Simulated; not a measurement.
Run report: Si31As (charge +1), geometry relaxation (part 2 of 2)

Continued. System: Si31As (defect cell, 32 atoms in the cell, total charge +1). Method: DFT PBE, scalar-relativistic, plane waves, PAW, no spin polarisation; cutoff 420 eV, 2×2×2 k-mesh, Gaussian smearing of 0.02 eV. The structure derives from a Materials Project entry. It belongs to a series of runs on one base structure; here: As_Si, charge +1, atoms relaxed at the host's cell.

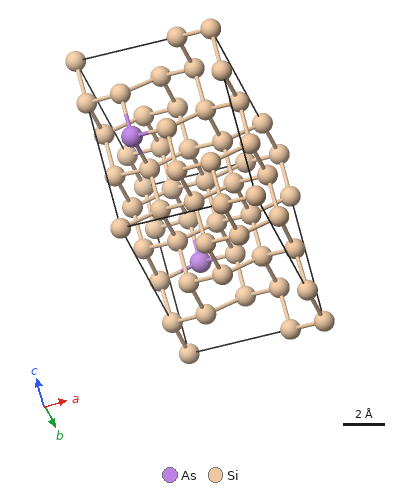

The geometry at step 2 of the log (ball-and-stick view of the cell of the calculation, seen at an oblique angle).

## What the program printed, continued
```
--- Forces (eV/Å), atoms counted from 1 ---
  atom   1  As    -0.00000000     0.00000000    -0.00000000
  atom   2  Si    -0.00025104     0.00414201    -0.00025104
  atom   3  Si     0.00000000     0.00000000     0.00000000
  atom   4  Si     0.00025104    -0.00025104    -0.00414201
  atom   5  Si     0.00414201    -0.00025104    -0.00025104
  atom   6  Si     0.00025104     0.00414201     0.00025104
  atom   7  Si     0.00000000    -0.00000000     0.00000000
  atom   8  Si     0.00025104     0.00025104     0.00414201
  atom   9  Si    -0.00414201     0.00025104    -0.00025104
  atom  10  Si    -0.00025104    -0.00414201     0.00025104
  atom  11  Si    -0.00025104     0.00025104    -0.00414201
  atom  12  Si     0.00000000    -0.00000000    -0.00000000
  atom  13  Si    -0.00414201    -0.00025104     0.00025104
  atom  14  Si     0.00025104    -0.00414201    -0.00025104
  atom  15  Si    -0.00025104    -0.00025104     0.00414201
  atom  16  Si     0.00414201     0.00025104     0.00025104
  atom  17  Si    -0.00493726     0.00032372     0.00032372
  atom  18  Si     0.00032372     0.00493726    -0.00032372
  atom  19  Si    -0.00032372     0.00032372     0.00493726
  atom  20  Si     0.00032372    -0.00493726     0.00032372
  atom  21  Si     0.00052653     0.00052653     0.00052653
  atom  22  Si    -0.00052653    -0.00052653     0.00052653
  atom  23  Si    -0.00032372     0.00493726     0.00032372
  atom  24  Si    -0.00052653     0.00052653    -0.00052653
  atom  25  Si    -0.00032372    -0.00493726    -0.00032372
  atom  26  Si     0.00493726     0.00032372    -0.00032372
  atom  27  Si     0.00493726    -0.00032372     0.00032372
  atom  28  Si     0.00052653    -0.00052653    -0.00052653
  atom  29  Si    -0.00032372    -0.00032372    -0.00493726
  atom  30  Si     0.00032372     0.00032372    -0.00493726
  atom  31  Si     0.00032372    -0.00032372     0.00493726
  atom  32  Si    -0.00493726    -0.00032372    -0.00032372
  max |Σ_I F_I| component: 5.42e-18 eV/Å
--- Charged-cell corrections in eV (Makov–Payne, q = +1.000 e, ε = 12.984) ---
  F (periodic)     = -24572.593783  (uncorrected; the corrections below are reported, never added to it)
  E_corr1          = +0.184463  (monopole, q²α_M/2εL)
  F Makov-Payne    = -24572.409320  (F + E_corr1; no measured alignment; for a localised charge, not one spread in a band: unchecked)
  no potential alignment in this run, which stands beside a crystal: run the host's input off dft write-host-input, and read the two finished runs by dft place-levels (neither reads a slab, a wire or a sheet, whose cell leaves a vacuum)
--- Band table (eV) ---
  k-point 0: bands = ["-29.8298", "-29.8298", "-29.8298", "-29.8210", "-29.8210", "-6.2553", "-4.8578", "-4.8578", "-4.8578", "-4.1080", "-3.0851", "-3.0851", "-3.0851", "-2.9688", "-2.9688", "-2.9688", "-2.9669", "-2.9669", "-2.9539", "-2.9539", "-2.9539", "-0.9280", "-0.2943", "-0.2943", "-0.2943", "-0.1459", "-0.1459", "-0.1459", "-0.1434", "-0.1434", "-0.1434", "-0.1357", "-0.1357", "2.1101", "2.1642", "2.1642", "2.1642", "2.4772", "2.4772", "2.4772", "2.6593", "2.7086", "2.7086", "2.7100", "2.7100", "2.7100", "2.7170", "2.7170", "2.7170", "3.7733", "3.7733", "3.7733", "3.9807", "3.9807", "3.9807", "4.0147", "4.0147", "4.0256", "4.0434", "4.0434", "4.0434", "5.2666", "5.2666", "5.2666", "5.4190", "5.4190", "5.4317", "5.4317", "5.4317", "7.1222", "7.6447", "7.6447", "7.6447", "7.7220", "7.7220", "7.7220", "7.7386", "7.7386", "7.7386", "7.7852", "7.7852", "7.9443", "8.1153", "8.1153", "8.1153", "9.4939", "9.4939", "9.4939", "9.6725", "9.6725", "9.6725", "9.7094", "9.7094", "10.3604", "10.4990", "10.4990", "10.4990", "10.6245", "10.6245", "10.6245", "10.6436"]
  k-point 1: bands = ["-29.8298", "-29.8298", "-29.8298", "-29.8210", "-29.8210", "-6.2764", "-5.1272", "-4.3662", "-4.3662", "-4.3110", "-3.9080", "-3.5451", "-3.5371", "-3.5371", "-3.3301", "-2.9246", "-2.6135", "-2.6135", "-2.5646", "-1.8251", "-1.5519", "-1.5519", "-1.5060", "-0.7448", "-0.3934", "-0.3934", "-0.3307", "-0.2107", "-0.1598", "-0.1530", "-0.1530", "0.3714", "1.6565", "1.7872", "1.7872", "1.9079", "1.9568", "1.9568", "1.9640", "2.0471", "2.6657", "2.7450", "2.7450", "2.8474", "3.3384", "3.3384", "3.3541", "3.5119", "3.5578", "3.5711", "3.5711", "3.6406", "3.6406", "3.6586", "3.6847", "3.7291", "3.7461", "3.7461", "4.5712", "4.6733", "4.6733", "4.7915", "4.7973", "4.8596", "4.8596", "4.8902", "4.9347", "5.3428", "5.3428", "6.7746", "7.6142", "7.9239", "8.0757", "8.1385", "8.1385", "8.2065", "8.2959", "8.4585", "8.4775", "8.4775", "8.5458", "8.5458", "8.5877", "8.6314", "8.9653", "8.9951", "8.9951", "9.0921", "9.6332", "9.6744", "9.6744", "9.7281", "9.8081", "9.8081", "9.8566", "9.9592", "9.9592", "10.0126", "10.0171", "10.0171", "10.0406"]
--- Relaxed structure (2 steps of the walk, 2 accepted, 0 SCFs on fresh bases) ---
  F+E_penalty+E_count = -24572.59378258 eV   max|allowed force component| = 4.937e-3 eV/Å
  atoms:
    - { symbol: As, position: [0.25, 0.0, 0.5] }
    - { symbol: Si, position: [0.49912012046455934, 0.0, 0.2478161151818348] }
    - { symbol: Si, position: [0.75, 0.0, 0.0] }
    - { symbol: Si, position: [-0.002183884818165213, 0.24912012046455925, 0.5] }
    - { symbol: Si, position: [0.25, 0.24912012046455928, 0.24781611518183477] }
    - { symbol: Si, position: [-0.0021838848181652826, 0.0, 0.7491201204645594] }
    - { symbol: Si, position: [0.75, 0.5, 0.5] }
    - { symbol: Si, position: [0.5021838848181651, 0.2521838848181652, 0.0013040052827244797] }
    - { symbol: Si, position: [0.7513040052827245, 0.2521838848181653, 0.7521838848181652] }
    - { symbol: Si, position: [0.0008798795354407474, 0.49869599471727555, 0.2508798795354408] }
    - { symbol: Si, position: [0.4991201204645592, 0.7478161151818348, 0.5] }
    - { symbol: Si, position: [0.25, 0.5, 0.0] }
    - { symbol: Si, position: [0.7486959947172753, 0.7508798795354404, 0.2508798795354407] }
    - { symbol: Si, position: [0.5021838848181652, 0.5013040052827246, 0.7521838848181652] }
    - { symbol: Si, position: [0.0008798795354406641, 0.7508798795354407, -0.001304005282724452] }
    - { symbol: Si, position: [0.25, 0.7478161151818348, 0.7491201204645594] }
    - { symbol: Si, position: [0.25, 0.7495625894865466, -0.0002734266983042133] }
    - { symbol: Si, position: [0.5004374105134535, 0.7501639838151493, 0.7504374105134535] }
    - { symbol: Si, position: [0.7497265733016957, 0.7495625894865464, 0.5] }
    - { symbol: Si, position: [-0.00043741051345347337, 0.0, 0.9997265733016958] }
    - { symbol: Si, position: [0.25000000000000006, 0.0, 0.7571437620309387] }
    - { symbol: Si, position: [-0.007143762030938583, 0.7428562379690614, 0.24285623796906142] }
    - { symbol: Si, position: [0.7502734266983042, 0.2498360161848508, 0.0002734266983042133] }
    - { symbol: Si, position: [0.5071437620309387, 0.0, 0.5] }
    - { symbol: Si, position: [0.7497265733016958, 0.0, 0.24956258948654653] }
    - { symbol: Si, position: [0.00016398381514923233, 0.2504374105134535, 0.7504374105134535] }
    - { symbol: Si, position: [0.4998360161848509, 0.5002734266983043, 0.00027342669830425677] }
    - { symbol: Si, position: [0.25, 0.2571437620309386, 0.5] }
    - { symbol: Si, position: [0.7502734266983042, 0.5002734266983043, 0.7498360161848507] }
    - { symbol: Si, position: [0.5004374105134535, 0.2504374105134534, 0.2501639838151492] }
    - { symbol: Si, position: [-0.0004374105134534272, 0.4997265733016958, 0.5] }
    - { symbol: Si, position: [0.25000000000000006, 0.4997265733016958, 0.24956258948654658] }
```

## Trajectory as extended XYZ (Å, eV, eV/Å), 2 frames, from step=1 to step=2
```
32
Lattice="5.4701 -5.4701 5.4701 -5.4701 5.4701 5.4701 -5.4701 -5.4701 -5.4701" Properties=species:S:1:pos:R:3:forces:R:3 step=1 energy=-24572.59297
As   -1.3675   -4.1026   -1.3675    0.0000   0.0000   0.0000
Si    1.3753   -4.0863    1.3753   -0.0042   0.0132  -0.0042
Si    4.1026   -4.1026    4.1026    0.0000   0.0000   0.0000
Si   -4.1104   -1.3597   -1.3838    0.0042  -0.0042  -0.0132
Si   -1.3512   -1.3597    1.3753    0.0132  -0.0042  -0.0042
Si   -4.1104   -4.0863   -4.1104    0.0042   0.0132   0.0042
Si   -1.3675   -4.1026    4.1026    0.0000   0.0000   0.0000
Si    1.3597   -1.3753    4.1189    0.0042   0.0042   0.0132
Si   -1.3838   -6.8454    1.3753   -0.0132   0.0042  -0.0042
Si   -4.0948    1.3512    1.3597   -0.0042  -0.0132   0.0042
Si   -4.0948   -1.3753    4.0863   -0.0042   0.0042  -0.0132
Si   -1.3675    1.3675    4.1026    0.0000   0.0000   0.0000
Si   -1.3838   -1.3597    6.8298   -0.0132  -0.0042   0.0042
Si   -4.1104   -4.1189    1.3753    0.0042  -0.0132  -0.0042
Si   -4.0948    4.1104    4.1189   -0.0042  -0.0042   0.0132
Si   -6.8213   -1.3753    1.3597    0.0132   0.0042   0.0042
Si   -2.7318    2.7350    5.4700    0.0030  -0.0197  -0.0197
Si   -5.4702   -2.7383    2.7351   -0.0197  -0.0030   0.0197
Si   -2.7350   -2.7351    5.4668    0.0197  -0.0197  -0.0030
Si   -5.4702   -5.4668   -5.4702   -0.0197   0.0030  -0.0197
Si   -2.7769   -5.5119   -2.7769    0.0325   0.0325   0.0325
Si   -5.4283    2.7769    2.6932   -0.0325  -0.0325   0.0325
Si    2.7351   -2.7383    5.4700    0.0197  -0.0030  -0.0197
Si    0.0418   -5.5119    0.0418   -0.0325   0.0325  -0.0325
Si    2.7351   -5.4668    2.7351    0.0197   0.0030   0.0197
Si   -5.4734   -2.7351   -2.7350   -0.0030  -0.0197   0.0197
Si   -0.0033    0.0001    5.4700   -0.0030   0.0197  -0.0197
Si   -2.7769   -2.6932    0.0418    0.0325  -0.0325  -0.0325
Si   -2.7350   -5.4700    2.7383    0.0197   0.0197   0.0030
Si   -0.0001   -2.7351    2.7383   -0.0197  -0.0197   0.0030
Si   -5.4702    0.0001   -0.0033   -0.0197   0.0197  -0.0030
Si   -2.7318    0.0001    2.7351    0.0030   0.0197   0.0197
32
Lattice="5.4701 -5.4701 5.4701 -5.4701 5.4701 5.4701 -5.4701 -5.4701 -5.4701" Properties=species:S:1:pos:R:3:forces:R:3 step=2 energy=-24572.59378
As   -1.3675   -4.1026   -1.3675    0.0000   0.0000   0.0000
Si    1.3747   -4.0858    1.3747   -0.0003   0.0041  -0.0003
Si    4.1026   -4.1026    4.1026    0.0000   0.0000   0.0000
Si   -4.1097   -1.3604   -1.3843    0.0003  -0.0003  -0.0041
Si   -1.3508   -1.3604    1.3747    0.0041  -0.0003  -0.0003
Si   -4.1097   -4.0858   -4.1097    0.0003   0.0041   0.0003
Si   -1.3675   -4.1026    4.1026    0.0000   0.0000   0.0000
Si    1.3604   -1.3747    4.1193    0.0003   0.0003   0.0041
Si   -1.3843   -6.8448    1.3747   -0.0041   0.0003  -0.0003
Si   -4.0954    1.3508    1.3604   -0.0003  -0.0041   0.0003
Si   -4.0954   -1.3747    4.0858   -0.0003   0.0003  -0.0041
Si   -1.3675    1.3675    4.1026    0.0000   0.0000   0.0000
Si   -1.3843   -1.3604    6.8305   -0.0041  -0.0003   0.0003
Si   -4.1097   -4.1193    1.3747    0.0003  -0.0041  -0.0003
Si   -4.0954    4.1097    4.1193   -0.0003  -0.0003   0.0041
Si   -6.8209   -1.3747    1.3604    0.0041   0.0003   0.0003
Si   -2.7312    2.7342    5.4692   -0.0049   0.0003   0.0003
Si   -5.4710   -2.7389    2.7359    0.0003   0.0049  -0.0003
Si   -2.7342   -2.7359    5.4662   -0.0003   0.0003   0.0049
Si   -5.4710   -5.4662   -5.4710    0.0003  -0.0049   0.0003
Si   -2.7741   -5.5092   -2.7741    0.0005   0.0005   0.0005
Si   -5.4310    2.7741    2.6960   -0.0005  -0.0005   0.0005
Si    2.7359   -2.7389    5.4692   -0.0003   0.0049   0.0003
Si    0.0391   -5.5092    0.0391   -0.0005   0.0005  -0.0005
Si    2.7359   -5.4662    2.7359   -0.0003  -0.0049  -0.0003
Si   -5.4740   -2.7359   -2.7342    0.0049   0.0003  -0.0003
Si   -0.0039    0.0009    5.4692    0.0049  -0.0003   0.0003
Si   -2.7741   -2.6960    0.0391    0.0005  -0.0005  -0.0005
Si   -2.7342   -5.4692    2.7389   -0.0003  -0.0003  -0.0049
Si   -0.0009   -2.7359    2.7389    0.0003   0.0003  -0.0049
Si   -5.4710    0.0009   -0.0039    0.0003  -0.0003   0.0049
Si   -2.7312    0.0009    2.7359   -0.0049  -0.0003  -0.0003
```

## Results in brief

```json
{"quantity": "outcome", "value": "converged"}
{"quantity": "electrons treated", "value": "138"}
{"quantity": "free energy", "value": "−24572.5938 eV"}
{"quantity": "Fermi energy", "value": "6.103 eV"}
{"quantity": "gap on the k-point mesh", "value": "1.34 eV"}
{"quantity": "final volume", "value": "654.70 Å³"}
{"quantity": "largest force (length of the vector) at the end", "value": "0.005 eV/Å"}
{"quantity": "hardware", "value": "8 threads of Arm Neoverse V1, 24 GiB of memory available, shared host"}
{"quantity": "wall time", "value": "8.6 s (CPU time 63 s)"}
{"quantity": "peak memory", "value": "1 GiB"}
```
